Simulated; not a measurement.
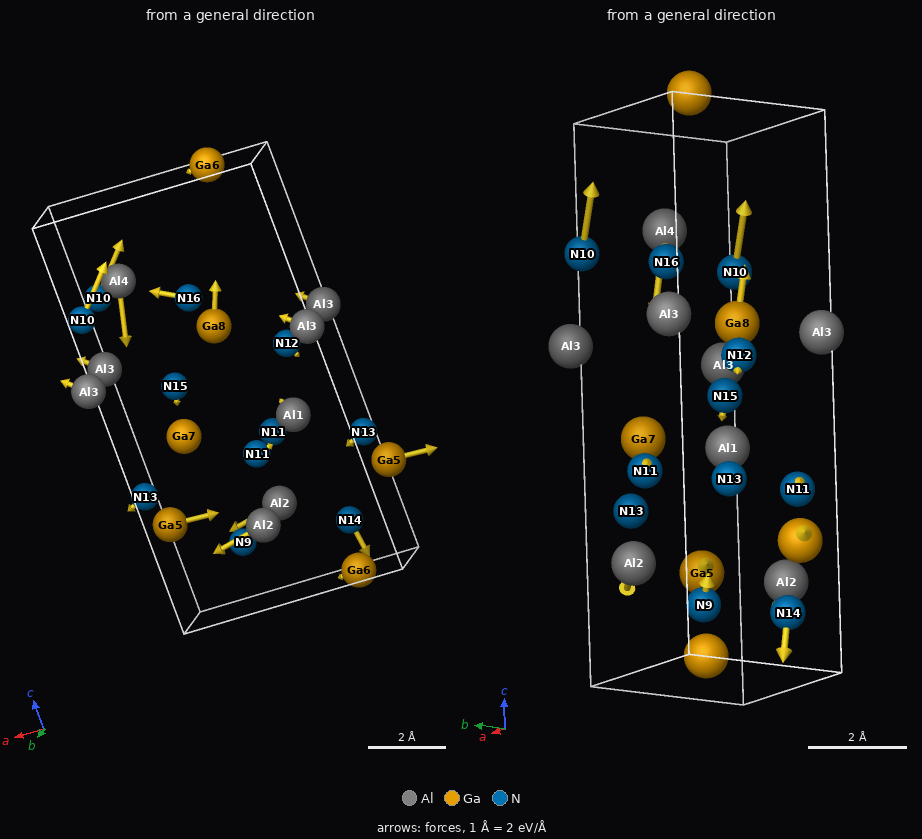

An orthographic spheres-only view of the structure, from two general directions. The wireframe shows the simulation cell. The arrows are the computed forces on the atoms.

System: AlGaN₂. All computed values are from the program, DFT r2SCAN, scalar-relativistic, plane waves, PAW. Settings: plane waves up to 500 eV, a 4×7×3 mesh of k-points, Gaussian smearing of 0.05 eV, no spin polarisation.

### Is this an equilibrium geometry?

No. The atoms still feel forces of up to about 2.7 eV/Å, far above a usual threshold of 0.01 to 0.03 eV/Å.

### Which atom carries the strongest force?

Al4 and N10, about 2.7 eV/Å.

The structure comes from a structure listed in the Materials Project. The crystal was then opened or pressed together across a cut. It went into a calculation with the program.

Timing: the r2SCAN single point behind this (16 atoms in its input) took 61 s on 2 threads of AMD EPYC 7R43 (Zen 3), with a peak memory of 1.2 GiB. The host was shared, and the program was a development build.
